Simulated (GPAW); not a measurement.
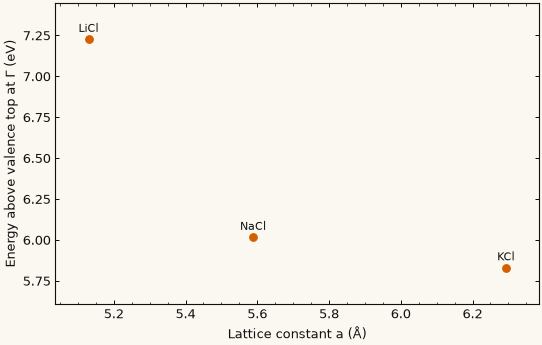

Lowest conduction level at Γ, counted from the valence-band top at Γ, for three rocksalt crystals against the lattice constant, each in its database cell. All by GPAW with r2SCAN, without spin-orbit coupling, no moments; potentials: GPAW PAW data sets (gpaw-data 1.2.1).

> How does the value at Γ change from Li to K?

LiCl 7.23, NaCl 6.02 and KCl 5.83 eV: it falls at each step to the heavier element.

| compound | a (Å) | k mesh | Γ (eV) |
| --- | --- | --- | --- |
| LiCl | 5.130 | 9×9×9 | 7.23 |
| NaCl | 5.588 | 7×7×7 | 6.02 |
| KCl | 6.293 | 7×7×7 | 5.83 |

The PAW data sets were made with another functional. LDA, GGA and most meta-GGA functionals understate gaps. NaCl: the cell is a database's computed one. The cells aren't all at rest for this functional, so they lie at different pressures.

Cost: 3 timed runs behind this (r2SCAN band structure; inputs of 2 atoms) took 86 s to 3.1 min of wall time each, on one thread of Arm Neoverse V2 or Intel Xeon Platinum 8488C (Sapphire Rapids). The hosts were shared, so the times are rough.
